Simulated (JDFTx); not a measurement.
# Energy of CaF2 along an even scaling of the cell

System: CaF2 (Fm-3m, 3 atoms in the cell).
Method: Kohn-Sham DFT of a periodic cell, PBE, PseudoDojo-SR-PBE-0.5-standard, no spin polarisation (JDFTx 1.7.0 (patched build)).

The 7 runs differ only in the geometry, by an even scaling of the cell at fixed fractional positions. The structure derives from an entry of the Crystallography Open Database.

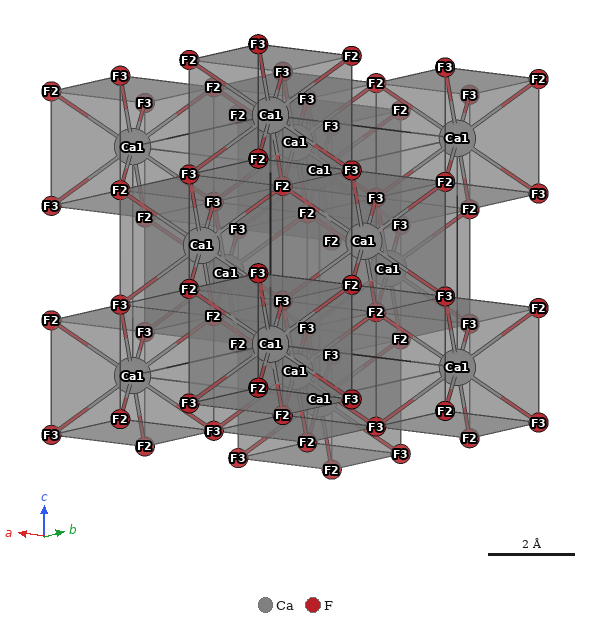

Figure 1. The structure of run 4 (polyhedral view of the cell 4 times as large as that of the calculation, set on its symmetry axes, seen at an oblique angle; polyhedra are completed across the faces of the cell; atoms are numbered from 1 in the order of the input).

**Input of run 4**
```
lattice \
    0.0000000000     5.1608420464     5.1608420464 \
    5.1608420464     0.0000000000     5.1608420464 \
    5.1608420464     5.1608420464     0.0000000000
coords-type Lattice
ion Ca     0.0000000000     0.0000000000     0.0000000000 1
ion F      0.7500000000     0.7500000000     0.7500000000 1
ion F      0.2500000000     0.2500000000     0.2500000000 1

ion-species pseudo/Ca.upf
ion-species pseudo/F.upf
elec-cutoff 42 336
elec-ex-corr gga-PBE
kpoint-folding 8 8 8
elec-smearing Fermi 0.0018374661
elec-n-bands 18
electronic-SCF nIterations 100 energyDiffThreshold 1e-09
electronic-minimize nIterations 30 energyDiffThreshold 1e-7
forces-output-coords Cartesian

dump-name run.$VAR
dump End Ecomponents EigStats BandEigs Kpoints Forces Stress
```

Command:
```bash
jdftx -c 1 -i CaF2.in -o CaF2.out
```

Lattice vectors (Å) and fractional positions of run 4:
```
   0.000000    2.731000    2.731000
   2.731000    0.000000    2.731000
   2.731000    2.731000    0.000000
Ca  0.000000  0.000000  0.000000
F   0.750000  0.750000  0.750000
F   0.250000  0.250000  0.250000
```

Run 2 differs from it as follows:
```diff
-    0.0000000000     5.1608420464     5.1608420464 \
-    5.1608420464     0.0000000000     5.1608420464 \
-    5.1608420464     5.1608420464     0.0000000000
+    0.0000000000     5.0910923874     5.0910923874 \
+    5.0910923874     0.0000000000     5.0910923874 \
+    5.0910923874     5.0910923874     0.0000000000
```

**Results, with one run withheld**

| run | volume per atom (Å³) | free energy per atom, from the lowest run given (meV) | pressure (GPa) | gap on the mesh (eV) |
| --- | --- | --- | --- | --- |
| 1 | 12.764 | 26.08 | 7.98 | 7.71 |
| 2 | 13.036 | ? | ? | ? |
| 3 | 13.308 | 6.51 | 3.71 | 7.45 |
| 4 | 13.579 | 1.79 | 1.84 | 7.33 |
| 5 | 13.851 | 0.00 | 0.24 | 7.21 |
| 6 | 14.122 | 0.84 | −1.23 | 7.10 |
| 7 | 14.394 | 4.05 | −2.55 | 6.99 |

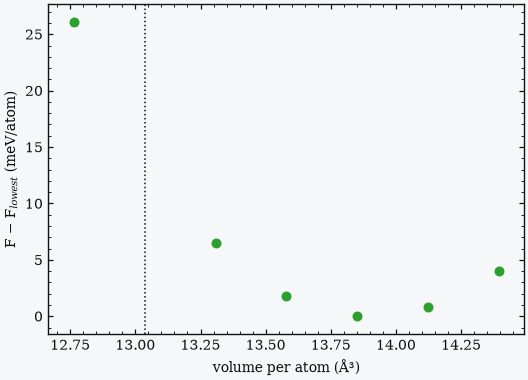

Figure 2. Free energy per atom of the runs given; the dotted line marks run 2.

Fit the runs given and predict run 2.

A cubic polynomial in V^(−2/3) (the Birch–Murnaghan form), fitted to the 6 runs given, misses them by at most 0.01 meV per atom. With x = V^(−2/3) − 0.17507 Å⁻², it reads F = 1.0433 + 1050.2 x + 2.5598e+05 x² + 2.4424e+05 x³ (meV per atom). At run 2 it gives 14.48 meV per atom, and the run itself gives 14.48. The slope of the fit gives a pressure −dF/dV of 5.73 GPa there, and the run prints 5.72 GPa. The fit has its minimum at 13.896 Å³ per atom, where V d²F/dV² gives 78.1 GPa: the bulk modulus at this level, since symmetry fixes the shape and the positions. The gap on the mesh goes, without turning, from 7.71 eV in run 1 to 6.99 eV in run 7; run 2 has 7.58 eV. These are gaps of this functional on this mesh, which can miss the band edges; they aren't the measured gap.

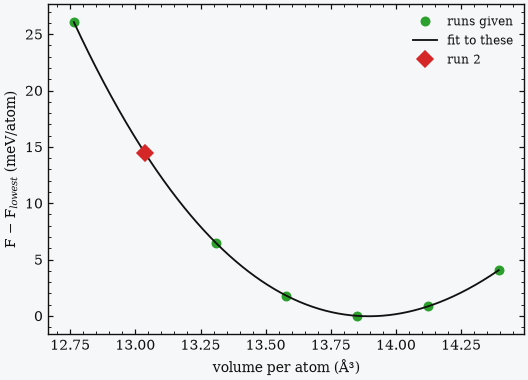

Figure 3. The fit and the withheld run.

**Some lines of the output (run 2)**
```
[...]
unit cell volume = 263.914
     Etot =      -85.2088437015492843
	HOMO-LUMO gap: +0.278609
	Optical gap  : +0.288182 at state 0 ( [ +0.000000 +0.000000 +0.000000 ] spin 0 )
```

Time and hardware: 7 timed runs behind this (PBE equation of state; inputs of 3 atoms) took 2 to 2.6 min of wall time each (median 2.1 min), on one thread of Arm Neoverse V2. The hosts were shared with other jobs, which can slow a run.
